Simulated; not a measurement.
# Geometry relaxation of ZrS2 (part 1 of 2)

ZrS2 (slab, 6 atoms in the cell), computed with DFT PBE+D3(BJ), scalar-relativistic, plane waves, PAW, no spin polarisation.

The structure derives from an entry of the Crystallography Open Database. The input holds or restrains some coordinates. It belongs to a series of runs on one base structure; here: bilayer, upper layer shifted by (0, 0). Figures and captions count atoms from 1; the log counts them from 0 in places.

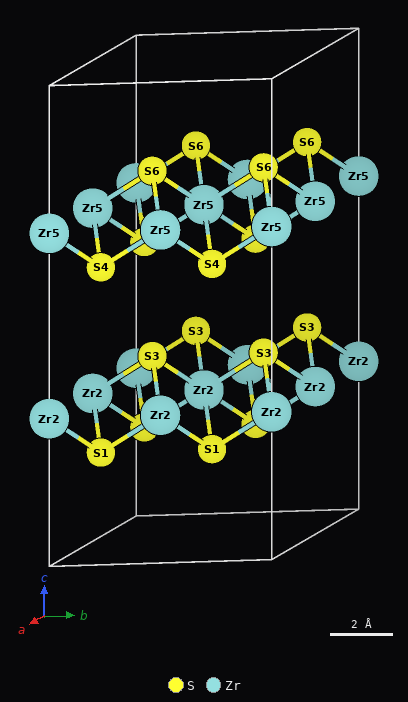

Fig. 1: The input geometry (ball-and-stick view of the 2 × 2 repeat of the cell, with the vacuum cut short, seen slightly off an axis; atoms are numbered from 1 in the order of the input). An atom can appear more than once, as a periodic image. Near neighbours in the periodic cell (some may lie outside the picture): S has 3 Zr at 2.56 Å; Zr has 6 S at 2.56 Å.

**Input**
```yaml
crystal:
  lattice:
    - [3.6481572915, 0.0, 0.0]
    - [-1.8240786457, 3.1593968914, 0.0]
    - [0.0, 0.0, 44.2705330929]
  atoms:
    - { symbol: S, position: [0.6666666667, 0.3333333333, 0.3968245252] }
    - { symbol: Zr, position: [0.0, 0.0, 0.4297768421] }
    - { symbol: S, position: [0.3333333333, 0.6666666667, 0.462729159] }
    - { symbol: S, position: [0.6666666667, 0.3333333333, 0.537270841] }
    - { symbol: Zr, position: [0.0, 0.0, 0.5702231579] }
    - { symbol: S, position: [0.3333333333, 0.6666666667, 0.6031754748] }
  periodic: [true, true, false]
basis:
  ecutwfc: 420
kpoints:
  mp_grid: { grid: [12, 12, 1] }
  band_path:
    path:
      - [0, 0, 0]
      - [0.5, 0, 0]
      - [0.3333333333333, 0.3333333333333, 0]
      - [0, 0, 0]
    npoints: 8
hamiltonian:
  xc: pbe
  dispersion: d3bj
scf:
  occupations: { method: gaussian, width: 0.02 }
output:
  forces: true
  stress: true
  eigenvalues: true
  write_density: true
  write_potential: true
  elf: true
  volumetric_format: npy
relax:
  adjacent_minimum: "off"
  f_tol: 0.01
  max_steps: 50
  constraints: [{ sites: [0, 3], fix: xy }]
```

Run on 2 threads of Intel Xeon @ 2.50GHz (Skylake/Cascade Lake), 32 GiB of memory available, shared host.

Command:
```bash
dft run input.yaml --threads 2 --pin off --max-ram 5120MiB --backend cpu --events-out ev --progress --plain --runs-dir out
```

**Output**
```
Warning: crystal.symmetry: narrowed to the stabiliser of the relax constraints — unitary ops 12 → 6; lowered at sites 0, 2, 3, 5 (the operations that carried what is held of a site onto what its image site leaves free; the constrained walk keeps no symmetry that its constraints do not admit)
Warning: output.stress: scf.convergence.dr2_threshold = 1e-7 eV (the SCF's general default) is looser than the 6e-10 eV advised for a printed stress (1e-10 eV for each atom of the cell: 6). What an SCF threshold leaves in a stress goes as its square root, and in the free energy as the threshold itself, and one threshold admits the most on a small cell: of the crystals measured, under no hybrid functional and no lock of the moments, on runs that ended without the residual-converged pass, on stresses that held no estimate of that error, the worst erred by over 100 MPa in a component at 1e-7 eV an atom and by under 5 at 1e-10. Every solve of this run answers to scf.convergence.dr2_threshold, and the tensor of one is reported: a single SCF on the reported geometry and on this run's grids (its basis.xc_grid and basis.ecutrho_ratio typed), with scf.convergence.dr2_threshold at 6e-10 eV or tighter, prints it and tightens no other solve. Else set scf.convergence.dr2_threshold to 6e-10 eV or tighter. The threshold is an SCF's pass mark: one that does not reach it within its budget of iterations ends unconverged, or closes short of it on a stop that the run arms, and scf.convergence.dr2_threshold's page says what that costs each kind of run
Engine: dft, x86_64-unknown-linux-gnu
Pseudopotentials: kind: paw
Pseudopotential: S, paw, valence charge 6, recommended cutoff 420 eV (normal), S.paw
Pseudopotential: Zr, paw, valence charge 12, recommended cutoff 420 eV (normal), Zr.paw
Functional definition: PBE
  parameter kappa = 0.804
  parameter beta = 0.06672455060314922
  exchange = pbe_x(kappa = kappa, mu = beta*pi^2/3)
  correlation = pbe_c(beta = beta)
Crystal: 6 atoms, lattice volume = 510.261 Å³
Basis set: ecut = 420 eV, 9819 PW (Γ), exchange–correlation on 50×50×600 points (8 copies of the dense FFT grid, shifted against one another)
Bands: 30, of which v1, the nominal top of the filled ones, is band 24 counted from 1 (23 counted from 0)
Symmetry: 6 space group operations
k-points: 19 of 144 (time reversal used)
Non-local potential: S, projectors of the file, l = 0: 2, l = 1: 2, l = 2: 2
Non-local potential: Zr, projectors of the file, l = 0: 3, l = 1: 2, l = 2: 2, l = 3: 2
PAW form: soft (Blöchl's): semilocal exchange-correlation on the pseudo side does not see the compensation charge
PAW one-centre angular grid: S, 110 points (default); XC on 64 Gauss nodes
PAW one-centre angular grid: Zr, 590 points (default); XC on 64 Gauss nodes
Initial density: superposition of atomic densities (neutral atoms: chi_scale 0, normalization atom), corrected by the library's trained network
Initial wavefunctions: pseudopotential atomic-orbital guess
Functional: x = pbe(κ = 0.804, μ = 0.2195149727645171), c = pbe(β = 0.06672455060314922)
SCF iter   1: F=—  HF=-11986.988734 eV  |F-HF|=—  |Δ(HF+E_count)|=         —  Δρ=7.54e-4  dr2=7.71e-3  ethr=1.77e-3  ⟨swp⟩=12.1  Hψ=3812  notcnv=0
preconditioner: auto → Resta (q_TF=auto, 1.840 Å⁻¹)  ε∞=2.7  [insulator: Δε(μ)=1.038 eV  Ē_g=7.211 eV  σ=0.020 eV  W_gap=1.00  n_scr=24 (ndim 8)  ℏωp=9.3 eV  f_vac=0.711  D(μ)=0.00/eV (n_scr^D=0)  ε∞_Penn≈2.7  vacuum switching on, ρ_ref=3.8e-3 e/Å³]
SCF iter   2: F=—  HF=-11986.987657 eV  |F-HF|=—  |Δ(HF+E_count)|=   1.08e-3  Δρ=4.84e-4  dr2=4.84e-3  ethr=1.61e-5  ⟨swp⟩=3.6  Hψ=1551  notcnv=0  defer=38
SCF iter   3: F=—  HF=-11986.987430 eV  |F-HF|=—  |Δ(HF+E_count)|=   2.27e-4  Δρ=2.65e-4  dr2=5.61e-4  ethr=1.01e-5  ⟨swp⟩=2.3  Hψ=754  notcnv=0  defer=38
SCF iter   4: F=—  HF=-11986.988098 eV  |F-HF|=—  |Δ(HF+E_count)|=   6.68e-4  Δρ=9.83e-5  dr2=6.48e-5  ethr=1.17e-6  ⟨swp⟩=3.3  Hψ=1058  notcnv=0  defer=38
SCF iter   5: F=—  HF=-11986.988251 eV  |F-HF|=—  |Δ(HF+E_count)|=   1.53e-4  Δρ=2.99e-5  dr2=9.92e-6  ethr=1.35e-7  ⟨swp⟩=3.1  Hψ=1093  notcnv=0  defer=38
iter 6 did not close the SCF: its close was put off until two iterations running show no level that it waits for move by more than its bar (scf_convergence_deferred on its scf_iter line)
SCF iter   6: F=-11986.988251 eV  HF=-11986.988250 eV  |F-HF|=8.18e-7  |Δ(HF+E_count)|=   1.22e-6  Δρ=1.15e-5  dr2=1.14e-6  ethr=5.21e-9  ⟨swp⟩=24.7  Hψ=7195  notcnv=0
SCF iter   7: F=-11986.988251 eV  HF=-11986.988251 eV  |F-HF|=4.89e-7  |Δ(HF+E_count)|=   5.73e-7  Δρ=4.61e-6  dr2=1.03e-7  ethr=2.38e-9  ⟨swp⟩=12.4  Hψ=5569  notcnv=0
SCF 1 converged in 7 iterations: F = -11986.988251 eV  dr2 = 1.03e-7
  greatest PAW one-centre occupation: 0.995 electrons in one spin orbital (limit 2), on the Zr atom at site 4 (counted from 0), in its partial waves of l = 0
relax step   1: F+E_penalty+E_count = -11986.98825120 eV  Δ(F+E_penalty+E_count) = +0.000e0 eV  max|allowed force component| = 6.711e-2 eV/Å  Δτ_max = 0.0000 Å  (7 SCF iters, dr2 threshold 2.50e-6 eV, accepted)
Initial density: handed on by an earlier stage of this run
Initial wavefunctions: those handed on with the density
iter 1 solved again at ethr=7.81e-4 eV; its pass at ethr=3.10e-3 eV (dr2=3.75e-1 eV) is discarded
SCF iter   1: F=—  HF=-11987.061942 eV  |F-HF|=—  |Δ(HF+E_count)|=         —  Δρ=7.77e-3  dr2=3.78e-1  ethr=7.81e-4  ⟨swp⟩=1.3  Hψ=3197  notcnv=0  defer=7
preconditioner: auto → Resta (q_TF=auto, 1.840 Å⁻¹)  ε∞=2.7  [insulator: Δε(μ)=1.046 eV  Ē_g=7.235 eV  σ=0.020 eV  W_gap=1.00  n_scr=24 (ndim 8)  ℏωp=9.3 eV  f_vac=0.721  D(μ)=0.00/eV (n_scr^D=0)  ε∞_Penn≈2.7  vacuum switching on, ρ_ref=3.8e-3 e/Å³]
SCF iter   2: F=—  HF=-11987.046632 eV  |F-HF|=—  |Δ(HF+E_count)|=   1.53e-2  Δρ=3.82e-3  dr2=2.57e-1  ethr=7.81e-4  ⟨swp⟩=3.2  Hψ=993  notcnv=0  defer=7
SCF iter   3: F=—  HF=-11987.025537 eV  |F-HF|=—  |Δ(HF+E_count)|=   2.11e-2  Δρ=2.96e-3  dr2=5.77e-2  ethr=5.35e-4  ⟨swp⟩=2.8  Hψ=933  notcnv=0  defer=27
SCF iter   4: F=—  HF=-11987.024158 eV  |F-HF|=—  |Δ(HF+E_count)|=   1.38e-3  Δρ=1.34e-3  dr2=1.40e-2  ethr=1.20e-4  ⟨swp⟩=2.3  Hψ=940  notcnv=0  defer=38
SCF iter   5: F=—  HF=-11987.024058 eV  |F-HF|=—  |Δ(HF+E_count)|=   1.00e-4  Δρ=3.22e-4  dr2=7.46e-4  ethr=2.92e-5  ⟨swp⟩=2.9  Hψ=1015  notcnv=0  defer=38
SCF iter   6: F=—  HF=-11987.024042 eV  |F-HF|=—  |Δ(HF+E_count)|=   1.57e-5  Δρ=8.11e-5  dr2=2.74e-5  ethr=1.55e-6  ⟨swp⟩=3.3  Hψ=1189  notcnv=0  defer=38
SCF iter   7: F=—  HF=-11987.024073 eV  |F-HF|=—  |Δ(HF+E_count)|=   3.13e-5  Δρ=2.77e-5  dr2=4.13e-6  ethr=5.70e-8  ⟨swp⟩=3.2  Hψ=1196  notcnv=0  defer=38
SCF iter   8: F=—  HF=-11987.024074 eV  |F-HF|=—  |Δ(HF+E_count)|=   7.56e-7  Δρ=5.39e-6  dr2=3.13e-7  ethr=8.61e-9  ⟨swp⟩=3.2  Hψ=1130  notcnv=0  defer=38
SCF iter   9: F=—  HF=-11987.024074 eV  |F-HF|=—  |Δ(HF+E_count)|=   1.10e-7  Δρ=3.42e-6  dr2=4.92e-7  ethr=5.86e-10  ⟨swp⟩=23.3  Hψ=6402  notcnv=0
SCF iter  10: F=-11987.024074 eV  HF=-11987.024074 eV  |F-HF|=1.35e-9  |Δ(HF+E_count)|=   4.22e-8  Δρ=7.50e-7  dr2=4.36e-9  ethr=5.86e-10  ⟨swp⟩=11.2  Hψ=5240  notcnv=0
SCF 2 converged in 10 iterations: F = -11987.024074 eV  dr2 = 4.36e-9
relax step   2: F+E_penalty+E_count = -11987.02407399 eV  Δ(F+E_penalty+E_count) = -3.582e-2 eV  max|allowed force component| = 7.993e-2 eV/Å  Δτ_max = 0.1909 Å  (10 SCF iters, dr2 threshold 2.82e-7 eV, accepted)
iter 1 solved again at ethr=3.67e-4 eV; its pass at ethr=3.10e-3 eV (dr2=1.76e-1 eV) is discarded
SCF iter   1: F=—  HF=-11987.039097 eV  |F-HF|=—  |Δ(HF+E_count)|=         —  Δρ=5.46e-3  dr2=1.80e-1  ethr=3.67e-4  ⟨swp⟩=2.1  Hψ=2977  notcnv=0  defer=15
preconditioner: auto → Resta (q_TF=auto, 1.840 Å⁻¹)  ε∞=2.6  [insulator: Δε(μ)=1.046 eV  Ē_g=7.244 eV  σ=0.020 eV  W_gap=1.00  n_scr=24 (ndim 8)  ℏωp=9.3 eV  f_vac=0.727  D(μ)=0.00/eV (n_scr^D=0)  ε∞_Penn≈2.6  vacuum switching on, ρ_ref=3.8e-3 e/Å³]
SCF iter   2: F=—  HF=-11987.030280 eV  |F-HF|=—  |Δ(HF+E_count)|=   8.82e-3  Δρ=2.64e-3  dr2=1.12e-1  ethr=3.67e-4  ⟨swp⟩=2.7  Hψ=901  notcnv=0  defer=15
SCF iter   3: F=—  HF=-11987.021080 eV  |F-HF|=—  |Δ(HF+E_count)|=   9.20e-3  Δρ=2.01e-3  dr2=2.73e-2  ethr=2.33e-4  ⟨swp⟩=2.6  Hψ=908  notcnv=0  defer=32
SCF iter   4: F=—  HF=-11987.020682 eV  |F-HF|=—  |Δ(HF+E_count)|=   3.98e-4  Δρ=9.23e-4  dr2=6.75e-3  ethr=5.68e-5  ⟨swp⟩=2.5  Hψ=966  notcnv=0  defer=38
SCF iter   5: F=—  HF=-11987.020515 eV  |F-HF|=—  |Δ(HF+E_count)|=   1.68e-4  Δρ=2.44e-4  dr2=3.48e-4  ethr=1.41e-5  ⟨swp⟩=2.9  Hψ=916  notcnv=0  defer=38
SCF iter   6: F=—  HF=-11987.020587 eV  |F-HF|=—  |Δ(HF+E_count)|=   7.25e-5  Δρ=5.99e-5  dr2=2.32e-5  ethr=7.25e-7  ⟨swp⟩=3.4  Hψ=1210  notcnv=0  defer=38
SCF iter   7: F=—  HF=-11987.020583 eV  |F-HF|=—  |Δ(HF+E_count)|=   4.19e-6  Δρ=1.99e-5  dr2=1.89e-6  ethr=4.84e-8  ⟨swp⟩=2.9  Hψ=1130  notcnv=0  defer=38
SCF iter   8: F=-11987.020584 eV  HF=-11987.020583 eV  |F-HF|=2.04e-8  |Δ(HF+E_count)|=   4.34e-7  Δρ=3.41e-6  dr2=7.48e-8  ethr=8.32e-10  ⟨swp⟩=24.0  Hψ=6854  notcnv=0
SCF 3 converged in 8 iterations: F = -11987.020584 eV  dr2 = 7.48e-8
relax step   3: F+E_penalty+E_count = -11987.02058351 eV  Δ(F+E_penalty+E_count) = +3.490e-3 eV  max|allowed force component| = 4.895e-2 eV/Å  Δτ_max = 0.1387 Å  (8 SCF iters, dr2 threshold 3.99e-7 eV, rejected (line search))
SCF iter   1: F=—  HF=-11987.040527 eV  |F-HF|=—  |Δ(HF+E_count)|=         —  Δρ=3.71e-3  dr2=8.31e-2  ethr=1.70e-3  ⟨swp⟩=5.0  Hψ=1525  notcnv=0  defer=38
preconditioner: auto → Resta (q_TF=auto, 1.840 Å⁻¹)  ε∞=2.6  [insulator: Δε(μ)=1.050 eV  Ē_g=7.255 eV  σ=0.020 eV  W_gap=1.00  n_scr=24 (ndim 8)  ℏωp=9.3 eV  f_vac=0.720  D(μ)=0.00/eV (n_scr^D=0)  ε∞_Penn≈2.6  vacuum switching on, ρ_ref=3.8e-3 e/Å³]
SCF iter   2: F=—  HF=-11987.032539 eV  |F-HF|=—  |Δ(HF+E_count)|=   7.99e-3  Δρ=1.79e-3  dr2=5.53e-2  ethr=1.73e-4  ⟨swp⟩=3.6  Hψ=1320  notcnv=0  defer=38
SCF iter   3: F=—  HF=-11987.028034 eV  |F-HF|=—  |Δ(HF+E_count)|=   4.50e-3  Δρ=1.40e-3  dr2=1.32e-2  ethr=1.15e-4  ⟨swp⟩=2.7  Hψ=846  notcnv=0  defer=38
SCF iter   4: F=—  HF=-11987.027573 eV  |F-HF|=—  |Δ(HF+E_count)|=   4.61e-4  Δρ=6.19e-4  dr2=2.80e-3  ethr=2.74e-5  ⟨swp⟩=2.5  Hψ=931  notcnv=0  defer=38
SCF iter   5: F=—  HF=-11987.027535 eV  |F-HF|=—  |Δ(HF+E_count)|=   3.79e-5  Δρ=1.55e-4  dr2=1.59e-4  ethr=5.84e-6  ⟨swp⟩=3.0  Hψ=1024  notcnv=0  defer=38
SCF iter   6: F=—  HF=-11987.027553 eV  |F-HF|=—  |Δ(HF+E_count)|=   1.78e-5  Δρ=3.46e-5  dr2=4.67e-6  ethr=3.31e-7  ⟨swp⟩=2.9  Hψ=1121  notcnv=0  defer=38
SCF iter   7: F=—  HF=-11987.027451 eV  |F-HF|=—  |Δ(HF+E_count)|=   1.03e-4  Δρ=1.14e-5  dr2=6.13e-7  ethr=9.73e-9  ⟨swp⟩=3.3  Hψ=1267  notcnv=0  defer=38
SCF iter   8: F=-11987.027451 eV  HF=-11987.027451 eV  |F-HF|=2.60e-8  |Δ(HF+E_count)|=   1.91e-7  Δρ=1.93e-6  dr2=5.39e-8  ethr=2.08e-10  ⟨swp⟩=24.0  Hψ=6640  notcnv=0
SCF 4 converged in 8 iterations: F = -11987.027451 eV  dr2 = 5.39e-8
relax step   4: F+E_penalty+E_count = -11987.02745068 eV  Δ(F+E_penalty+E_count) = -3.377e-3 eV  max|allowed force component| = 3.904e-2 eV/Å  Δτ_max = 0.0515 Å  (8 SCF iters, accepted)
SCF iter   1: F=—  HF=-11987.028080 eV  |F-HF|=—  |Δ(HF+E_count)|=         —  Δρ=4.26e-4  dr2=1.09e-3  ethr=2.30e-5  ⟨swp⟩=3.2  Hψ=1316  notcnv=0  defer=38
preconditioner: auto → Resta (q_TF=auto, 1.840 Å⁻¹)  ε∞=2.7  [insulator: Δε(μ)=1.039 eV  Ē_g=7.239 eV  σ=0.020 eV  W_gap=1.00  n_scr=24 (ndim 8)  ℏωp=9.3 eV  f_vac=0.721  D(μ)=0.00/eV (n_scr^D=0)  ε∞_Penn≈2.7  vacuum switching on, ρ_ref=3.8e-3 e/Å³]
SCF iter   2: F=—  HF=-11987.027970 eV  |F-HF|=—  |Δ(HF+E_count)|=   1.10e-4  Δρ=2.05e-4  dr2=6.56e-4  ethr=2.28e-6  ⟨swp⟩=3.3  Hψ=1163  notcnv=0  defer=38
SCF iter   3: F=—  HF=-11987.027921 eV  |F-HF|=—  |Δ(HF+E_count)|=   4.88e-5  Δρ=1.59e-4  dr2=1.89e-4  ethr=1.37e-6  ⟨swp⟩=2.3  Hψ=768  notcnv=0  defer=38
SCF iter   4: F=—  HF=-11987.027804 eV  |F-HF|=—  |Δ(HF+E_count)|=   1.17e-4  Δρ=7.18e-5  dr2=3.64e-5  ethr=3.95e-7  ⟨swp⟩=2.9  Hψ=989  notcnv=0  defer=38
SCF iter   5: F=—  HF=-11987.027802 eV  |F-HF|=—  |Δ(HF+E_count)|=   1.91e-6  Δρ=2.15e-5  dr2=1.94e-6  ethr=7.58e-8  ⟨swp⟩=3.1  Hψ=1066  notcnv=0  defer=38
SCF iter   6: F=-11987.027802 eV  HF=-11987.027802 eV  |F-HF|=8.75e-8  |Δ(HF+E_count)|=   4.67e-7  Δρ=4.71e-6  dr2=1.59e-7  ethr=7.57e-10  ⟨swp⟩=20.0  Hψ=6930  notcnv=0
SCF 5 converged in 6 iterations: F = -11987.027802 eV  dr2 = 1.59e-7
relax step   5: F+E_penalty+E_count = -11987.02780213 eV  Δ(F+E_penalty+E_count) = -3.514e-4 eV  max|allowed force component| = 5.123e-3 eV/Å  Δτ_max = 0.0120 Å  (6 SCF iters, dr2 threshold 3.64e-7 eV, accepted)
iter 1 solved again at ethr=3.35e-10 eV; its pass at ethr=3.10e-3 eV (dr2=1.61e-7 eV) is discarded
SCF iter   1: F=—  HF=-11987.027871 eV  |F-HF|=—  |Δ(HF+E_count)|=         —  Δρ=4.75e-6  dr2=1.61e-7  ethr=3.35e-10  ⟨swp⟩=1.0  Hψ=1596  notcnv=0
preconditioner: auto → Resta (q_TF=auto, 1.840 Å⁻¹)  ε∞=2.7  [insulator: Δε(μ)=1.037 eV  Ē_g=7.237 eV  σ=0.020 eV  W_gap=1.00  n_scr=24 (ndim 8)  ℏωp=9.3 eV  f_vac=0.721  D(μ)=0.00/eV (n_scr^D=0)  ε∞_Penn≈2.7  vacuum switching on, ρ_ref=3.8e-3 e/Å³]
SCF iter   2: F=-11987.027802 eV  HF=-11987.027802 eV  |F-HF|=7.02e-8  |Δ(HF+E_count)|=   6.88e-5  Δρ=2.05e-6  dr2=8.83e-8  ethr=2.08e-10  ⟨swp⟩=13.3  Hψ=6143  notcnv=0
SCF 6 converged in 2 iterations: F = -11987.027802 eV  dr2 = 8.83e-8
relax step   6: F+E_penalty+E_count = -11987.02780214 eV  Δ(F+E_penalty+E_count) = -1.013e-8 eV  max|allowed force component| = 4.884e-3 eV/Å  Δτ_max = 0.0000 Å  (2 SCF iters, accepted)
```

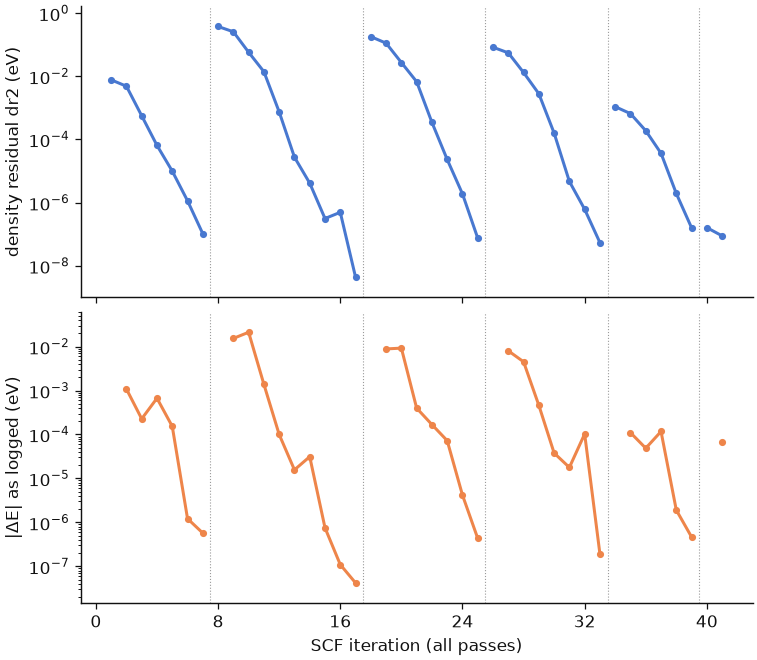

Fig. 2: Convergence of the self-consistent field: density residual dr2 and size of the energy change against the SCF iteration. The dotted lines part the SCF passes of the relaxation: geometry steps, rejected trials and re-solves on a re-selected basis. The 6 passes take 2 to 10 iterations each, 41 in all.

Cost: the PBE+D3(BJ) relaxation behind this (6 atoms in its input) took 1.7 min of wall time on 2 threads of Intel Xeon Platinum 8259CL (Skylake/Cascade Lake). The machine was shared, and the program was a development build.
